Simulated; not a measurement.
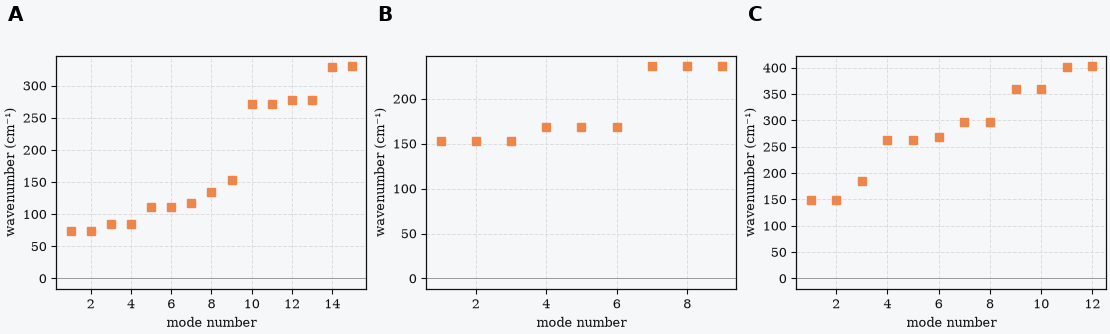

Each panel shows the zone-centre optical phonon frequencies (the three acoustic modes are left out) for one of these solids: Al₃Ru₂, I4/mmm (No. 139), 13.2 Å³/atom; Hf₂S, P6_3/mmc (No. 194), 18.4 Å³/atom; TiPd₃, Pm-3m (No. 221), 13.8 Å³/atom.

Computed with an electronic-structure code: harmonic phonon frequencies at the zone centre with atoms at rest in the given cell, without the long-range term of polar modes, the three translations left out, imaginary frequencies are negative; plane waves with PAW datasets, Γ-centred k mesh. Level: LDA, no spin polarisation.

### Which panel belongs to which solid?

A is Hf₂S (modes from 73.3 to 330.4 cm⁻¹); B is TiPd₃ (modes from 152.5 to 236.3 cm⁻¹); C is Al₃Ru₂ (modes from 148.3 to 403.1 cm⁻¹).

For Al₃Ru₂, limits of the calculation: metal sensitive to the k mesh.

For Hf₂S, limits of the calculation: metal sensitive to the k mesh.

For TiPd₃, limits of the calculation: metal sensitive to the k mesh.

Time and hardware: of two of the runs behind this (LDA phonon), the shorter took 6 min of wall time and the longer 6.4 min, on 1 to 2 threads of Arm Neoverse V2 or Intel Xeon Platinum 8259CL (Skylake/Cascade Lake). The hosts were shared, and the program was a development build.
